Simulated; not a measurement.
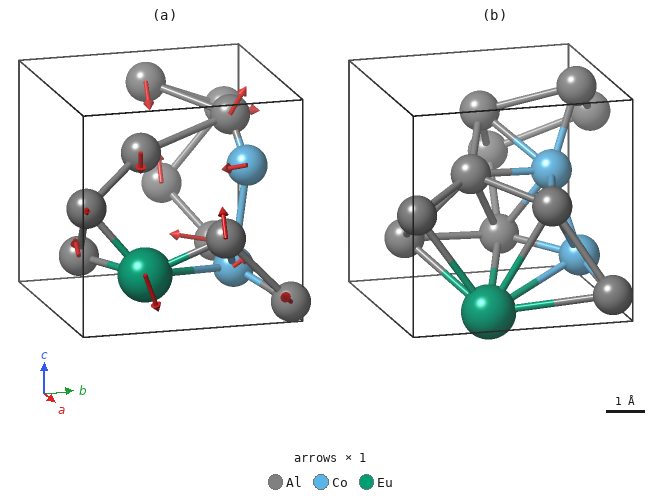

The structure of an amorphous cell of composition EuAl₉Co₂ (coarse preliminary run) before (left) and after (right) a relaxation, at one scale. The red arrows give the displacements, at their true length.

Style: ball-and-stick. Shown: the cell of the calculation, slightly off an axis.

Method: DFT PBE, scalar-relativistic, plane waves, PAW. (plane-wave cutoff 420 eV; k-point mesh 1 × 1 × 1; occupations gaussian; smearing width 0.1 eV; collinear spin; atoms relaxed in a fixed cell; force threshold 0.3 eV/Å; at most 10 steps)

Describe what moved and what it gained.

The relaxation stopped without meeting its thresholds, so the last structure isn't shown to be converged. It used up its limit of 10 steps. An Al atom moves most: 1.31 Å roughly along [0 −3 1]. Largest moves by element: Al 1.31 Å, Eu 1.24 Å, Co 0.82 Å. The cell doesn't change. Among the contacts that change: Al–Eu 5.504 → 3.610 Å, Al–Al 4.308 → 2.731 Å, Al–Al 4.204 → 2.725 Å, Al–Co 3.935 → 2.623 Å. New bonds form, among them: Al–Co (2.94 → 2.26 Å), Al–Co (3.00 → 2.34 Å), Al–Co (3.03 → 2.48 Å). Bonds break, among them: Al–Al (2.30 → 3.40 Å). Bond angles that change, for instance: Al–Al–Co 134.4° → 60.6°, Al–Al–Co 146.3° → 92.8°, Al–Al–Eu 118.6° → 65.7°. Over 9 geometry steps the energy falls by 1756 meV per atom. The largest force component goes from 16 to 0.56 eV/Å.

Limits of the set-up: the k-point mesh is coarse for a cell with partly filled bands; the periodic images lie only 6.1 Å apart, so the values are limited by the cell's size; 4f states are treated without a Hubbard U.

Timing: the PBE relaxation behind this (12 atoms in its input) lasted 16 s of wall time on 8 threads of Arm Neoverse V1, with a peak memory of 0.47 GiB. Command: `dft run input.yaml --threads 8 --pin off --max-ram 14336MiB --backend cpu --events-out ev --progress --plain --runs-dir out`. The host was shared with other jobs. The program was a development build.
